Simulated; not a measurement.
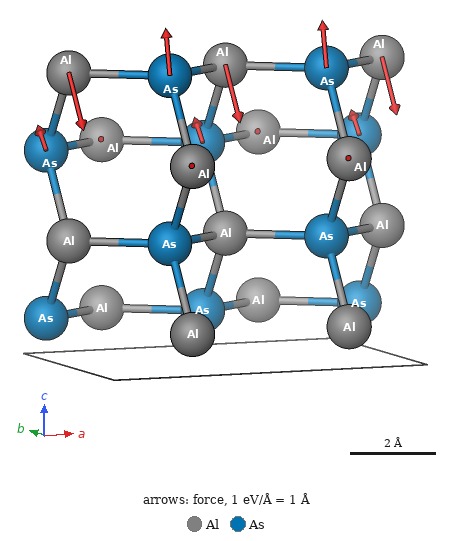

Starting geometry of a slab of composition AlAs (cut from the F-43m phase) with the computed forces as red arrows. Style: ball-and-stick. Shown: the cell of the calculation, outlined in the plane, without the vacuum (origin shifted), slightly off an axis.

Case: clean slab, lower planes held. The slab is the (1 1 0) face of AlAs. 8 atoms are held fixed.

These are results of an electronic-structure code, DFT PBE+D3(BJ), scalar-relativistic, plane waves, PAW, not measurements.

The input:
```yaml
crystal:
  lattice:
    - [8.0103882437, 0.0, 0.0]
    - [0.0, 5.664199847, 0.0]
    - [0.0, 0.0, 22.0077911828]
  atoms:
    - { symbol: Al, position: [0.25, 0.5, 0.3635076293] }
    - { symbol: Al, position: [0.75, 0.5, 0.3635076293] }
    - { symbol: As, position: [0.5, 0.25, 0.3635076293] }
    - { symbol: As, position: [0.0, 0.25, 0.3635076293] }
    - { symbol: Al, position: [0.5, 0.0, 0.4545025431] }
    - { symbol: Al, position: [0.0, 0.0, 0.4545025431] }
    - { symbol: As, position: [0.75, 0.75, 0.4545025431] }
    - { symbol: As, position: [0.25, 0.75, 0.4545025431] }
    - { symbol: Al, position: [0.75, 0.5, 0.5454974569] }
    - { symbol: Al, position: [0.25, 0.5, 0.5454974569] }
    - { symbol: As, position: [0.0, 0.25, 0.5454974569] }
    - { symbol: As, position: [0.5, 0.25, 0.5454974569] }
    - { symbol: Al, position: [0.0, 0.0, 0.6364923707] }
    - { symbol: Al, position: [0.5, 0.0, 0.6364923707] }
    - { symbol: As, position: [0.25, 0.75, 0.6364923707] }
    - { symbol: As, position: [0.75, 0.75, 0.6364923707] }
basis:
  ecutwfc: 420
kpoints:
  mp_grid: { grid: [2, 3, 1] }
hamiltonian:
  xc: pbe
  dispersion: d3bj
scf:
  occupations: { method: gaussian, width: 0.05 }
output:
  forces: true
  eigenvalues: true
  write_density: true
  write_potential: true
  elf: true
  volumetric_format: npy
relax:
  adjacent_minimum: "off"
  f_tol: 0.03
  max_steps: 70
  constraints: [{ sites: [0, 1, 2, 3, 4, 5, 6, 7] }]
efield:
  axis: 3
  dipole_correction: true
  ramp_width: 0.04
```

Launched with:
```bash
dft run input.yaml --threads 4 --pin off --max-ram 10240MiB --backend cpu --events-out ev --progress --plain --runs-dir out
```

**Is this structure relaxed? If not, where do the atoms go?**

It isn't relaxed: the largest force vector, on Al atoms, is 1.59 eV/Å. The final displacements follow the starting forces only in part (cosine between the two patterns 0.83). The largest moves, 0.62 Å, are those of Al13 and Al14. Al13 goes at 42° to the normal (−c side). Largest moves by element: Al 0.62 Å, As 0.30 Å. The cell stays as it was. Near-neighbour distances that change, for instance: As7–Al9 2.453 → 2.524 Å, As11–Al13 2.453 → 2.409 Å, Al13–As15 2.453 → 2.427 Å, Al5–As12 2.453 → 2.475 Å. Bond angles that change, for instance: Al10–As15–Al13 109.5° → 89.5°, Al5–As12–Al14 109.5° → 94.0°, As11–Al13–As15 109.5° → 123.9°. The energy falls by 1.244 eV per cell of the calculation in 4 geometry steps. Largest force component left free by the constraints: 1.3 eV/Å at the start, 0.013 eV/Å at the end. The run took 66 s on 4 threads of Arm Neoverse V1 (shared host), peak memory 1.6 GiB.
